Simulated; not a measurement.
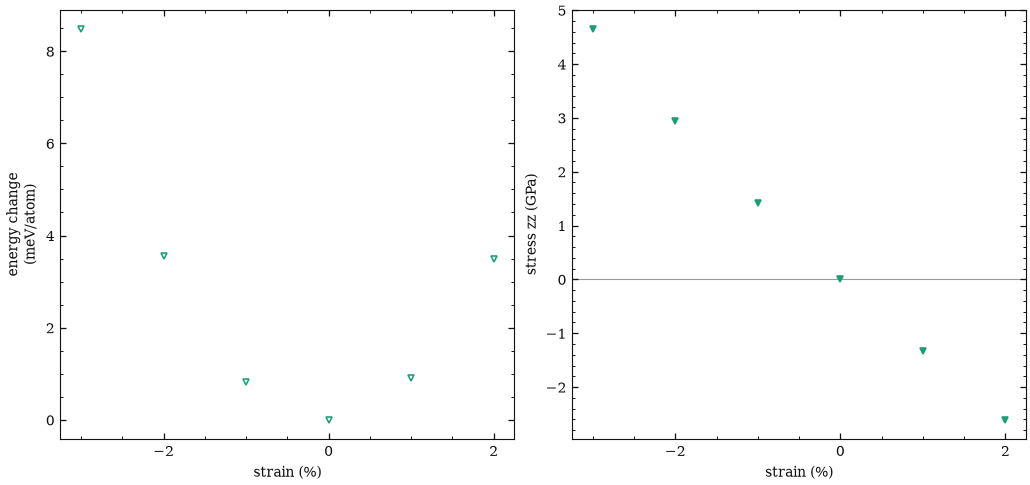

The figure shows the energy change and stress zz against strain for Sc₂Al, space group P6_3/mmc (No. 194).

Cell as given: a = 4.888 Å, b = 4.888 Å, c = 6.163 Å, α = 90.00°, β = 90.00°, γ = 120.00°; 6 atoms.

Method: energy, stress and cell of a relaxed crystal along a series of strains, atoms and what the cell freedom names relaxed within the symmetry; stress is positive in compression; plane waves with PAW datasets, Γ-centred k mesh; energies extrapolated to zero smearing. Level: r2SCAN, no spin polarisation.

- wave cutoff: 500 eV
- k mesh: 12×12×6
- occupations: Gaussian
- smearing width: 0.1 eV
- strain kind: uniaxial along c
- cell freedom: lengths a and b free, angles held

**Is the starting structure at a minimum along this coordinate?**

Yes: the energy rises on both sides of the starting structure, which is therefore a minimum along this path.

**How does the stress zz vary with strain?**

It falls from 4.65 GPa at strain −3 % to −2.61 GPa at 2 %, and changes sign near 0 %.

The computed values:

| strain (%) | energy change (meV/atom) | stress zz (GPa) |
| --- | --- | --- |
| −3 | 8.48 | 4.65 |
| −2 | 3.56 | 2.95 |
| −1 | 0.82 | 1.41 |
| 0 | 0.00 | 0.00 |
| 1 | 0.91 | −1.33 |
| 2 | 3.49 | −2.61 |

Wall times with 6 atoms in the input: r2SCAN single point, 43 s; r2SCAN cell relaxation (5 runs), 5.8 to 6.4 min each. They ran on one thread of Arm Neoverse V1. Launch command: `dft run input.yaml --threads 1 --pin off --max-ram 2560MiB --backend cpu --events-out ev --progress --plain --runs-dir out`. Each time covers all that its run computed. The hosts were shared with other jobs. The program was a development build.
